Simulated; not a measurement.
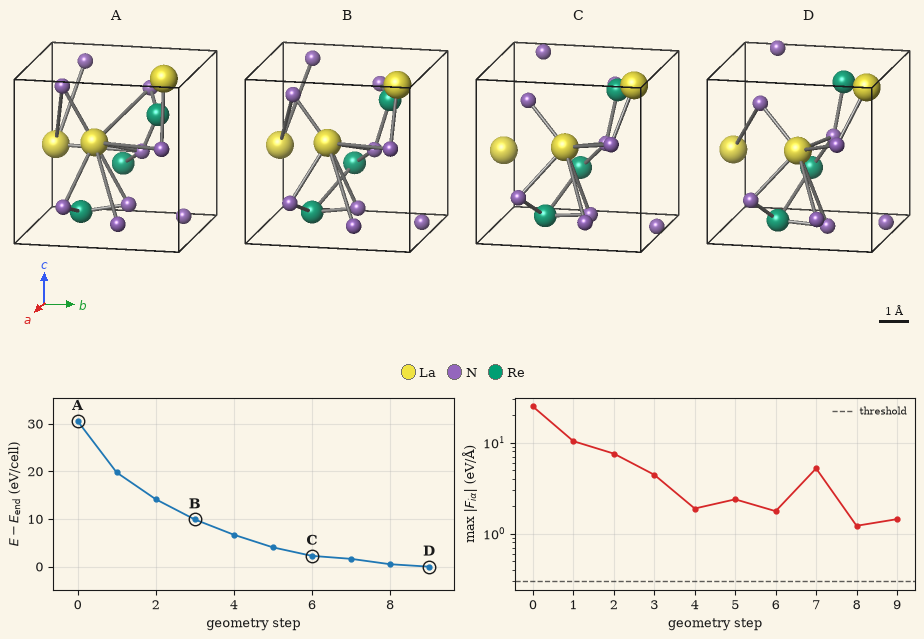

Frames of a relaxation of an amorphous cell of composition LaReN$_{3}$ (coarse preliminary run), marked on the history of the run. Style: ball-and-stick. Shown: the cell of the calculation, slightly off an axis.

These are results of DFT PBEsol, scalar-relativistic, plane waves, PAW, not measurements. Set-up: plane-wave cutoff 420 eV; k-point mesh 1 × 1 × 1; occupations gaussian; smearing width 0.1 eV; no spin polarisation; atoms relaxed in a fixed cell; force threshold 0.3 eV/Å; at most 10 steps.

Q: What happens along the run?

A: The relaxation stopped without meeting its thresholds, so the last structure isn't shown to be converged. It used up its limit of 10 steps. The largest move is that of a Re atom, 1.19 Å along [−1 −1 3]. By element the largest moves are Re 1.19 Å, N 0.86 Å, La 0.84 Å. The cell doesn't change. Near-neighbour distances that change, for instance: La–La 2.760 → 4.334 Å, Re–Re 4.336 → 3.012 Å, La–N 3.660 → 2.348 Å, N–Re 3.289 → 1.982 Å. New near contacts form, among them: La–N (3.63 → 2.44 Å), La–N (3.66 → 2.35 Å), N–N (2.40 → 1.34 Å), N–Re (2.47 → 1.84 Å). Near contacts open, among them: La–N (3.10 → 4.11 Å), N–Re (1.64 → 2.61 Å). Among the angles between lasting bonds that change: La–N–La 110.1° → 167.6°, N–La–N 100.3° → 146.2°, N–La–N 129.0° → 85.0°. The energy falls by 30.579 eV per cell of the calculation in 9 geometry steps. The largest force component goes from 25 to 1.4 eV/Å. From step 0 to 3: a La atom moves most (0.56 Å), energy −20.664 eV per cell of the calculation. From step 3 to 6: an N atom moves most (0.48 Å), energy −7.646 eV per cell of the calculation. From step 6 to 9: an N atom moves most (0.51 Å), energy −2.269 eV per cell of the calculation.

| step | E − E(0), meV/atom | largest force component, eV/Å |
| --- | --- | --- |
| 0 | 0.00 | 24.9039 |
| 1 | -720.07 | 10.3625 |
| 2 | -1094.34 | 7.5664 |
| 3 | -1377.62 | 4.4315 |
| 4 | -1591.46 | 1.8866 |
| 5 | -1768.12 | 2.3804 |
| 6 | -1887.38 | 1.7646 |
| 7 | -1928.89 | 5.2036 |
| 8 | -2004.04 | 1.2192 |
| 9 | -2038.62 | 1.4420 |

Limits of the set-up: the periodic images lie only 5.9 Å apart, so the values are limited by the cell's size.

Run time: the PBEsol relaxation behind this (15 atoms in its input) lasted 7.6 s of wall time on 8 threads of Arm Neoverse V1, with a peak memory of 0.41 GiB. The command was `dft run input.yaml --threads 8 --pin off --max-ram 14336MiB --backend cpu --events-out ev --progress --plain --runs-dir out`. The host was shared with other jobs. The program was a development build.
